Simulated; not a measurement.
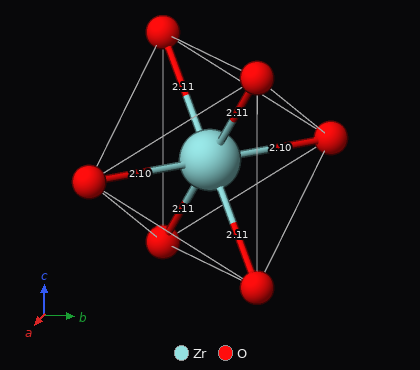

Coordination of Zr in ZrO₂ (P4_2/mnm); bond lengths in Å. Shape measures S are computed against regular polyhedra or, for capped shapes, the nearer of the equal-edge and equal-bond forms. Geometry: the structure of a calculation's input, shown in its standard cell.

Question: Name the coordination polyhedron and say how regular it is.

Answer: ZrO6: a slightly distorted octahedron (coordination number 6, S = 0.64; next best trigonal prism, S = 15.9).

Question: Does the central atom sit at the centroid of its ligands?

Answer: Yes, to within 0.01 Å; the site symmetry is mmm.

Cost: the PBE single point behind this (18 atoms in its input) took 4.4 s on 4 threads of Arm Neoverse N1, with a peak memory of 0.71 GiB. The host was shared, and the program was a development build.
